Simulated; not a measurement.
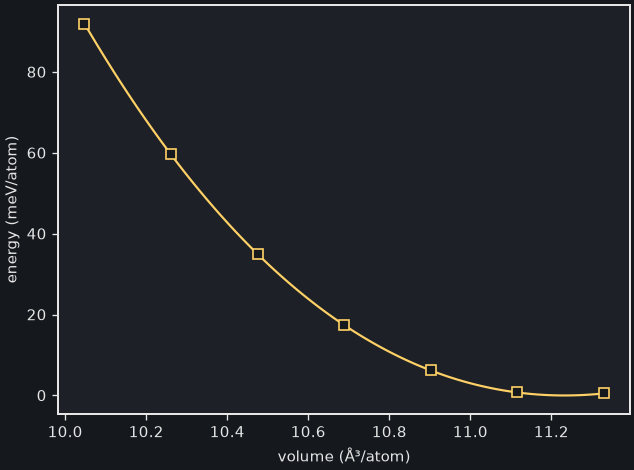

The figure shows the energy against volume for Co, space group P6_3/mmc (No. 194).

Starting cell:
```
Co
1.0
     2.47056    0.00000    0.00000
    -1.23528    2.13957    0.00000
     0.00000    0.00000    8.08823
Co
4
Direct
  0.66667 0.33333 0.75000
  0.00000 0.00000 0.50000
  0.33333 0.66667 0.25000
  0.00000 0.00000 0.00000
```

How it was computed, with an electronic-structure code: plane-wave DFT, collinear spins; energies at scaled volumes of the given cell, shape and fractions fixed, counted from the fit's minimum, third-order Birch-Murnaghan fit. Level: RPBE, collinear spin.

k mesh 12×12×4; occupations Fermi–Dirac; smearing width 0.05 eV; potentials built-in PAW; wave cutoff 420 eV; density cutoff 1680 eV.

From this curve and the settings, what does the calculation give for the pressure at the same points?

The pressure falls from 27.32 GPa at volume 10.05 Å³/atom to −1.61 GPa at 11.33 Å³/atom, and changes sign near 11.24 Å³/atom.

| volume (Å³/atom) | pressure (GPa) |
| --- | --- |
| 10.05 | 27.32 |
| 10.26 | 21.29 |
| 10.47 | 15.76 |
| 10.69 | 10.70 |
| 10.90 | 6.15 |
| 11.12 | 2.07 |
| 11.33 | −1.61 |

Note: the functional was run on potentials made for another functional; the atomic fractions, and in a volume scan the shape, are frozen while scaling, which makes layered, chain and framework solids too stiff.

The RPBE equation of state behind this (4 atoms in its input) took 4.8 min on 2 threads of Intel Xeon at 2.5 GHz (Skylake/Cascade Lake). The host was shared, and the program was a development build.
